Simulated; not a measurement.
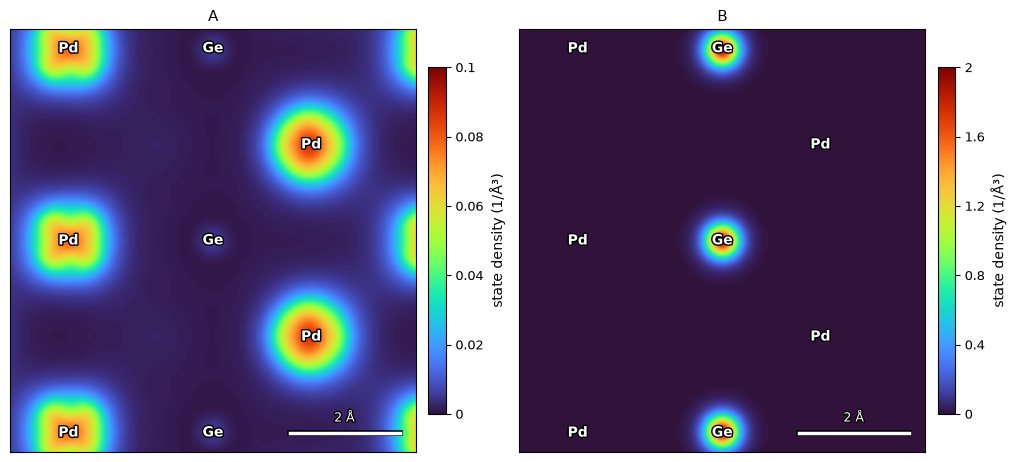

GePd2: densities of the states in two energy windows, on the (100) plane of the conventional cell.

Space group P-62m. The cell comes from a database of computed structures, not from a measurement.

All numbers below come from DFT r2SCAN, scalar-relativistic, plane waves, PAW.

The plotted fields are those of the smooth pseudo-waves, so they aren't physical inside the PAW spheres.

> The windows, about the Fermi level, are −25.44 to −25.32 eV and −4.5 to −2.2 eV. Which panel shows which?

Panel A: −4.5 to −2.2 eV, the middle third of the occupied valence band, mainly Pd 4d (90 %).
Panel B: −25.44 to −25.32 eV, a separate group of bands (semicore or deep states), mainly Ge 3d (over 95 %).
The characters are Löwdin shares on a minimal set of atomic orbitals.

Of two timed runs behind this (inputs of 9 atoms), the shorter took 2.5 min of wall time and the longer 3.1 min, on 2 threads of Arm Neoverse N1. The hosts were shared with other jobs. The program was a development build.
